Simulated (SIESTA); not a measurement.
# Energy of Ti$_{3}$Sn along an even scaling of the cell

System: Ti$_{3}$Sn (4 atoms in the cell).
Method: Kohn-Sham DFT of a periodic cell, PBEsol, PseudoDojo 0.4 standard, converted to PSML, no spin polarisation (SIESTA 5.4.2).

The 7 runs differ only in the geometry, by an even scaling of the cell at fixed fractional positions. The structure derives from a Materials Project entry.

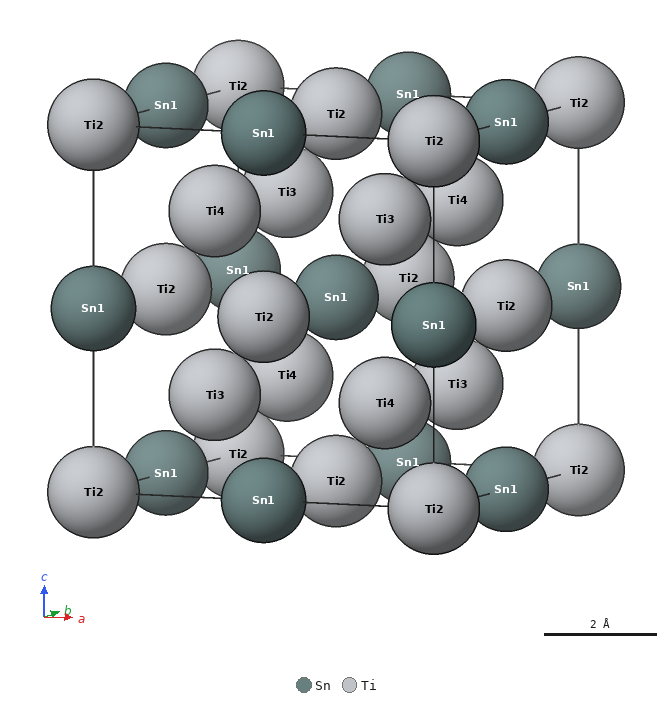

Figure 1. The structure of run 4 (spheres-only view of the cell 4 times as large as that of the calculation, set on its symmetry axes, seen slightly off an axis; atoms are numbered from 1 in the order of the input). An atom can appear more than once, as a periodic image.

## Input of run 4
```
SystemName                      Ti3Sn
SystemLabel                     Ti3Sn
NumberOfSpecies                 2
NumberOfAtoms                   4
%block ChemicalSpeciesLabel
  1  50 Sn
  2  22 Ti
%endblock ChemicalSpeciesLabel

LatticeConstant                 1.0 Ang
%block LatticeVectors
     0.0000000000     3.3052000000     3.3052000000
     3.3052000000     0.0000000000     3.3052000000
     3.3052000000     3.3052000000     0.0000000000
%endblock LatticeVectors
AtomicCoordinatesFormat         Fractional
%block AtomicCoordinatesAndAtomicSpecies
     0.5000000000     0.5000000000     0.5000000000  1  Sn
     0.0000000000     0.0000000000     0.0000000000  2  Ti
     0.2500000000     0.2500000000     0.2500000000  2  Ti
     0.7500000000     0.7500000000     0.7500000000  2  Ti
%endblock AtomicCoordinatesAndAtomicSpecies

%block kgrid.MonkhorstPack
    7   0   0  0.0
    0   7   0  0.0
    0   0   7  0.0
%endblock kgrid.MonkhorstPack
XC.Functional                   GGA
XC.Authors                      PBEsol
PAO.BasisSize                   DZP
PAO.EnergyShift                 0.003 Ry
Mesh.Cutoff                     800 Ry
OccupationFunction              FD
ElectronicTemperature           0.05 eV
MaxSCFIterations                120
SCF.MustConverge                false
SCF.Mixer.Method                Pulay
SCF.Mixer.Weight                0.25
SCF.Mixer.History               8
SCF.DM.Tolerance                5.0e-05
SCF.H.Tolerance                 1.0e-03 eV
WriteForces                     true
Charge.Mulliken                 end
%block PAO.Basis
  Sn 4
  n=5 0 2
    6.406 0.000
  n=5 1 2
    8.599 0.000
  n=4 2 2
    3.767 0.000
  n=5 2 1
    8.599
  Ti 5
  n=3 0 2
    3.151 0.000
  n=4 0 2
    8.703 0.000
  n=3 1 2
    3.568 0.000
  n=4 1 1
    8.703
  n=3 2 2
    6.267 0.000
%endblock PAO.Basis
```

Command:
```bash
siesta Ti3Sn.fdf > Ti3Sn.out 2>&1
```

Run 6 differs from it as follows:
```diff
-     0.0000000000     3.3052000000     3.3052000000
-     3.3052000000     0.0000000000     3.3052000000
-     3.3052000000     3.3052000000     0.0000000000
+     0.0000000000     3.3486944615     3.3486944615
+     3.3486944615     0.0000000000     3.3486944615
+     3.3486944615     3.3486944615     0.0000000000
```

## Results, with one run withheld

| run | volume per atom (Å³) | free energy per atom, from the lowest run given (meV) | pressure (GPa) |
| --- | --- | --- | --- |
| 1 | 16.970 | 2.87 | 2.82 |
| 2 | 17.331 | 0.00 | −0.09 |
| 3 | 17.693 | 3.09 | −2.51 |
| 4 | 18.054 | 11.42 | −4.84 |
| 5 | 18.415 | 24.73 | −6.88 |
| 6 | 18.776 | ? | ? |
| 7 | 19.137 | 63.69 | −10.31 |

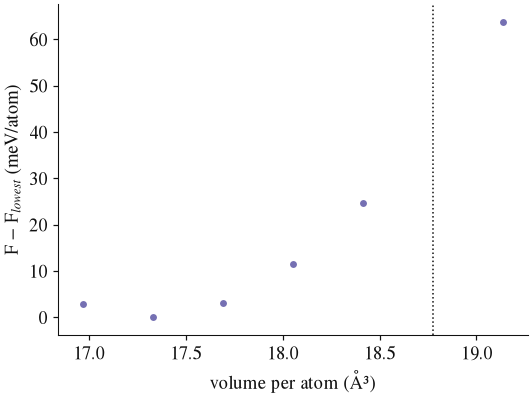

Figure 2. Free energy per atom of the runs given; the dotted line marks run 6.

What should run 6 give?

A cubic polynomial in V^(−2/3) (the Birch–Murnaghan form), fitted to the 6 runs given, misses them by at most 0.06 meV per atom. With x = V^(−2/3) − 0.14608 Å⁻², it reads F = 7.5348 − 4560.8 x + 6.8893e+05 x² + 1.3736e+05 x³ (meV per atom). At run 6 it gives 42.24 meV per atom, and the run itself gives 42.21. The slope of the fit gives a pressure −dF/dV of −8.68 GPa there, and the run prints −8.68 GPa. The fit has its minimum at 17.319 Å³ per atom, where V d²F/dV² gives 127 GPa: the bulk modulus at this level, since symmetry fixes the shape and the positions.

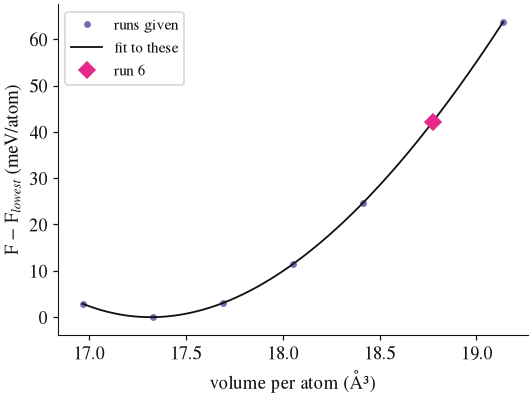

Figure 3. The fit and the withheld run.

## Some lines of the output (run 6)
```
[...]
outcell: Cell volume (Ang**3)        :     75.1029
stepf: Fermi-Dirac step function
siesta: Etot    =     -6978.816052
siesta: FreeEng =     -6978.879901
        iscf     Eharris(eV)        E_KS(eV)     FreeEng(eV)     dDmax    Ef(eV) dHmax(eV)
siesta: E_KS(eV) =            -6980.4112
siesta: E_KS - E_eggbox =     -6980.4112
siesta: Etot    =     -6980.411210
siesta: FreeEng =     -6980.487685
siesta:         Fermi =      -6.417909
siesta: Cell volume =         75.102876 Ang**3
    Orbital volume contribution        =           5.977094 eV
```

Notes: Points of doubt noted for this run: mulliken charges of long orbitals. With a small basis of atomic orbitals these values can differ much from converged plane-wave results.

Time and hardware: 7 timed runs behind this (PBEsol single point; inputs of 4 atoms) took 2.1 to 2.6 min of wall time each (median 2.4 min), on one thread of Intel Xeon 6975P-C (Granite Rapids). Launch command of the longest: `siesta < Ti3Sn.fdf > Ti3Sn.out 2>&1`. The hosts were shared with other jobs, which can slow a run.
